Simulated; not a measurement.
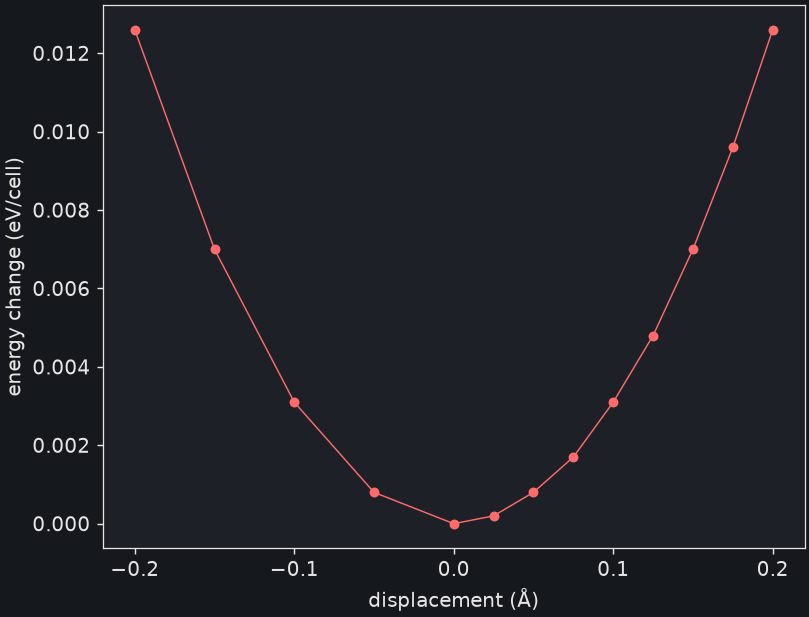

Plotted: energy change against displacement.

Method: all atoms of one element of a crystal moved along a line, all else fixed, by plane-wave density functional theory with PAW datasets, free energies less that of the undisturbed cell, pressure positive in compression; scalar-relativistic. Level: LDA, no spin polarisation.

**For which of these solids was it computed?**
A. CsAu, Pm-3m (No. 221), 38.6 Å³/atom, moved element Cs, direction [-0.57735, -0.57735, -0.57735]
B. TlF, Fmmm (No. 69), 21.6 Å³/atom, moved element F, direction [0.0, 0.0, 1.0]
C. Ca₂AsI, R-3m (No. 166), 31.1 Å³/atom, moved element As, direction [0.0, 0.0, 1.0]

A, CsAu: energy change from 0.0000 eV/cell to 0.0126 eV/cell. The others give: Ca₂AsI, energy change from 0.0000 eV/cell to 0.5608 eV/cell; TlF, energy change from −0.0373 eV/cell to 0.0000 eV/cell.

For Ca₂AsI, limits of the calculation: reference crystal is not relaxed.

For CsAu, limits of the calculation: reference crystal is not relaxed.

For TlF, limits of the calculation: reference crystal is not relaxed.

Timing: 25 of the runs behind this (LDA single point; inputs of 2 to 4 atoms) took 2 to 16 s of wall time each (median 5 s), on one thread of Arm Neoverse V1 or Arm Neoverse V2. The hosts were shared with other jobs. The program was a development build.
